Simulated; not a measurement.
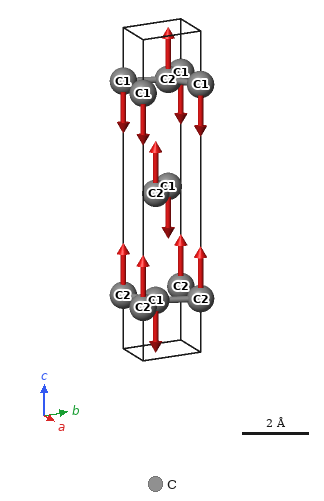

Normal modes of solid C, space group R-3m (No. 166), at the zone centre. The optical levels lie at 884, 1603 (×2) cm⁻¹. One mode is drawn. The red arrows are the displacements of the atoms (eigenvector over the root of the mass), of arbitrary overall length and sign. A ball-and-stick model of the conventional cell (3 times the calculation's cell), seen slightly off an axis. Lengths and directions refer to the drawn axes.

Theory: DFT LDA, scalar-relativistic, plane waves, PAW. Settings: plane-wave cutoff 420 eV; k-point mesh 12 × 12 × 12; occupations fixed; no spin polarisation.

Frequencies are those without the non-analytic (LO–TO) term.

**Which of these frequencies is the drawn mode's?**

The level at 884 cm⁻¹. This is the A₁g mode, the lowest optical level, Raman-active by symmetry. All motion is along c; atoms of one kind move against one another, with no net shift of their sublattice; the C–C bond lengths don't change to first order, so for these it is a bending, tilting or sliding motion.

Limits of the set-up: without a dispersion correction the spacing of layers or molecules that only dispersion holds together is unreliable.

Cost: a run of the LDA phonon calculation behind this needed 3.9 min of wall time on one thread of Intel Xeon at 2.5 GHz (Skylake/Cascade Lake), with a peak memory of 1.6 GiB. Command: `dft run input.yaml --threads 1 --pin off --max-ram 3072MiB --backend cpu --events-out ev --progress --plain --runs-dir out`. The host was shared, and the program was a development build.
